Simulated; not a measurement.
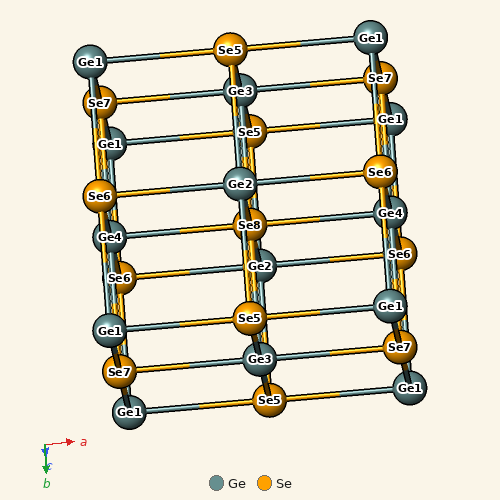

The system is GeSe (Fm-3m phase) with one N guest (9 atoms in the cell); the picture shows it without the atoms that are moved over the map. 
- A guest moved over a lattice plane through the rigid host; the plane is (0 1 1) of the conventional cell, half-way across the widest gap between atomic layers, origin above Ge1.
- Places are given modulo a cell vector. The map is drawn in real space over the plane of the scan.
- Nothing is relaxed (host rigid, guest held in the plane).
- Grid: 12 × 12 points; 17 points were computed and 91 follow by symmetry. At 36 points there is no value (left out of the scan, as a rule where atoms come close).
- All energies are given in eV per cell relative to the lowest grid point.
- All numbers below come from DFT PBE, scalar-relativistic, plane waves, PAW. Settings: cutoff 420 eV, k-mesh 6×6×6, gaussian smearing 0.15 eV, no spin polarisation.

Range: place of N9 along a1 from 0.000 to 0.917; place of N9 along a2 from 0.000 to 0.917.

Predict the map.

Answer. The lowest grid point is at (3/12, 3/12) of the cell vectors [nearest 2 Ge at 2.00 Å and 2 Se at 2.00 Å]. The same energy is found at (3/12, 9/12) of the cell vectors [nearest 2 Ge at 2.00 Å and 2 Se at 2.00 Å]; (9/12, 3/12) of the cell vectors [nearest 2 Ge at 2.00 Å and 2 Se at 2.00 Å]; (9/12, 9/12) of the cell vectors [nearest 2 Ge at 2.00 Å and 2 Se at 2.00 Å]. Relaxing all atoms from the lowest point lowers the energy by a further 0.5 eV. The highest grid point, (0/12, 4/12) of the cell vectors [nearest 1 Se at 1.20 Å], lies 12.6 eV above the lowest.

| place of N9 along a2 ↓, place of N9 along a1 → | 0/12 | 1/12 | 2/12 | 3/12 | 4/12 | 5/12 | 6/12 | 7/12 | 8/12 | 9/12 | 10/12 | 11/12 |
| --- | --- | --- | --- | --- | --- | --- | --- | --- | --- | --- | --- | --- |
| 11/12 | – | – | 3.8 | 0.1 | 3.2 | – | – | – | 3.2 | 0.1 | 3.8 | – |
| 10/12 | 12.2 | 7.3 | 1.5 | 0.0 | 1.1 | 7.2 | 12.6 | 7.2 | 1.1 | 0.0 | 1.5 | 7.3 |
| 9/12 | 5.6 | 3.1 | 0.4 | 0.0 | 0.4 | 3.1 | 5.6 | 3.1 | 0.4 | 0.0 | 0.4 | 3.1 |
| 8/12 | 12.6 | 7.2 | 1.1 | 0.0 | 1.5 | 7.3 | 12.2 | 7.3 | 1.5 | 0.0 | 1.1 | 7.2 |
| 7/12 | – | – | 3.2 | 0.1 | 3.8 | – | – | – | 3.8 | 0.1 | 3.2 | – |
| 6/12 | – | – | 4.4 | 0.2 | 5.0 | – | – | – | 5.0 | 0.2 | 4.4 | – |
| 5/12 | – | – | 3.2 | 0.1 | 3.8 | – | – | – | 3.8 | 0.1 | 3.2 | – |
| 4/12 | 12.6 | 7.2 | 1.1 | 0.0 | 1.5 | 7.3 | 12.2 | 7.3 | 1.5 | 0.0 | 1.1 | 7.2 |
| 3/12 | 5.6 | 3.1 | 0.4 | 0.0 | 0.4 | 3.1 | 5.6 | 3.1 | 0.4 | 0.0 | 0.4 | 3.1 |
| 2/12 | 12.2 | 7.3 | 1.5 | 0.0 | 1.1 | 7.2 | 12.6 | 7.2 | 1.1 | 0.0 | 1.5 | 7.3 |
| 1/12 | – | – | 3.8 | 0.1 | 3.2 | – | – | – | 3.2 | 0.1 | 3.8 | – |
| 0/12 | – | – | 5.0 | 0.2 | 4.4 | – | – | – | 4.4 | 0.2 | 5.0 | – |

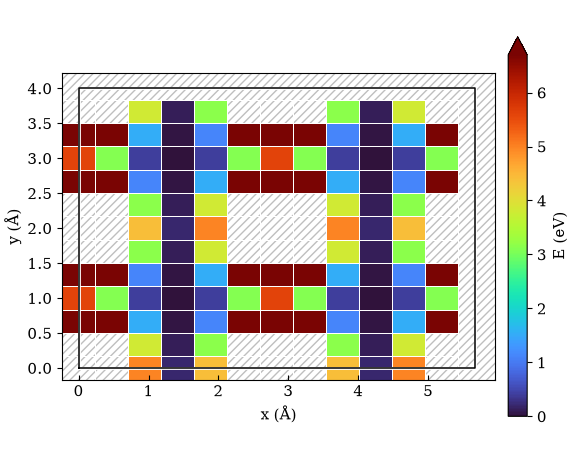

The picture shows one coloured cell a grid point, the outline of one cell of the plane, one colour for all values above the top of the scale, hatched blanks where no value was computed.

Each point was launched as `dft run input.yaml --threads 4 --pin off --max-ram 8192MiB --backend cpu --events-out ev --progress --plain --runs-dir out`. Time for the 17 points that were run: 12 min on 4 threads of Arm Neoverse V2, on a shared host.

PAW datasets: the set soft_1.
